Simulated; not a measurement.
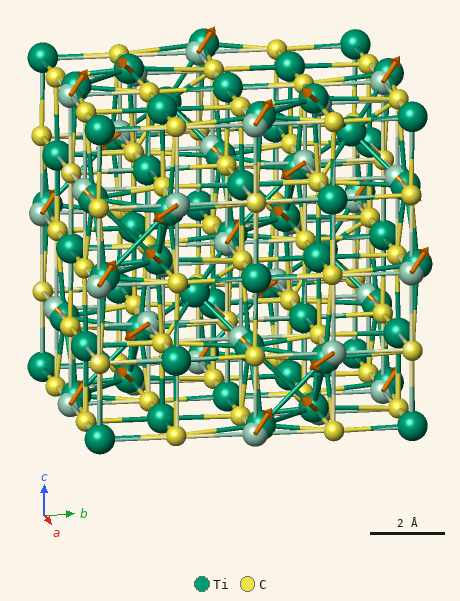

A relaxation of a defect cell of composition Ti9C8 (coarse preliminary run). The starting structure is drawn faded, the final one solid; orange arrows show the displacements, magnified 3 times.

Style: ball-and-stick. Shown: the conventional cell (4 times the calculation's cell) (origin shifted), slightly off an axis. Lengths and directions refer to the drawn axes.

Case: Ti interstitial, charge +0, atoms relaxed at the host's cell.

Level of theory: DFT PBE, scalar-relativistic, plane waves, PAW.

Input file:
```yaml
crystal:
  lattice:
    - [0.0, 4.3327798708, -4.3327798708]
    - [4.3327798708, 4.3327798708, 0.0]
    - [4.3327798708, 0.0, -4.3327798708]
  atoms:
    - { symbol: Ti, position: [0.0, 0.0, 0.5] }
    - { symbol: Ti, position: [0.0, 0.5, 0.5] }
    - { symbol: Ti, position: [0.5, 0.0, 0.5] }
    - { symbol: Ti, position: [0.5, 0.5, 0.5] }
    - { symbol: Ti, position: [0.0, 0.0, 1.0] }
    - { symbol: Ti, position: [0.0, 0.5, 1.0] }
    - { symbol: Ti, position: [0.5, 0.0, 1.0] }
    - { symbol: Ti, position: [0.5, 0.5, 1.0] }
    - { symbol: C, position: [0.25, 0.75, 0.25] }
    - { symbol: C, position: [0.25, 0.25, 0.25] }
    - { symbol: C, position: [0.75, 0.75, 0.25] }
    - { symbol: C, position: [0.75, 0.25, 0.25] }
    - { symbol: C, position: [0.25, 0.75, 0.75] }
    - { symbol: C, position: [0.25, 0.25, 0.75] }
    - { symbol: C, position: [0.75, 0.75, 0.75] }
    - { symbol: C, position: [0.75, 0.25, 0.75] }
    - { symbol: Ti, position: [0.875, 0.375, 0.875] }
basis:
  ecutwfc: 420
  xc_grid: 2
kpoints:
  mp_grid: { grid: [1, 1, 1], shift: [0.0, 0.0, 0.0] }
hamiltonian:
  xc: pbe
scf:
  occupations: { method: gaussian, width: 0.1 }
output:
  forces: true
  stress: false
  eigenvalues: true
relax:
  adjacent_minimum: "off"
  f_tol: 0.025
  max_steps: 45
```

Launched with:
```bash
dft run input.yaml --threads 4 --pin off --max-ram 10240MiB --backend cpu --events-out ev --progress --plain --runs-dir out
```

### Describe the change and its energy.

The largest moves, 0.33 Å, are those of Ti2, Ti5, Ti6 and Ti8. Ti2 goes along [−1 1 1]. Largest moves by element: Ti 0.33 Å, C 0.05 Å. The cell doesn't change. Some distances before and after: Ti2–Ti5 3.064 → 3.601 Å, Ti2–Ti5 (another image) 3.064 → 2.526 Å, Ti2–Ti17 1.876 → 2.205 Å, Ti2–C14 2.166 → 2.395 Å. New near contacts form, among them: Ti2–Ti5 (3.06 → 2.53 Å), Ti2–Ti6 (3.06 → 2.53 Å), Ti2–Ti8 (3.06 → 2.53 Å), Ti5–Ti6 (3.06 → 2.53 Å). Among the angles between lasting bonds that change: Ti2–C11–Ti5 90.0° → 77.9°, Ti2–C11–Ti7 180.0° → 170.3°, Ti2–C11–Ti3 90.0° → 94.6°. After 5 geometry steps the energy has fallen by 9.845 eV per cell of the calculation. Largest force component: 7.4 eV/Å at the start, 0.024 eV/Å at the end.

Limits of the set-up: the k-point mesh may be coarse for a cell with partly filled bands; the periodic images lie only 6.1 Å apart, so the values are limited by the cell's size.

The PBE relaxation behind this (17 atoms in its input) needed 8.3 s of wall time on 4 threads of virtual AMD Turin (Zen 5), with a peak memory of 0.42 GiB. The machine was shared, and the program was a development build.
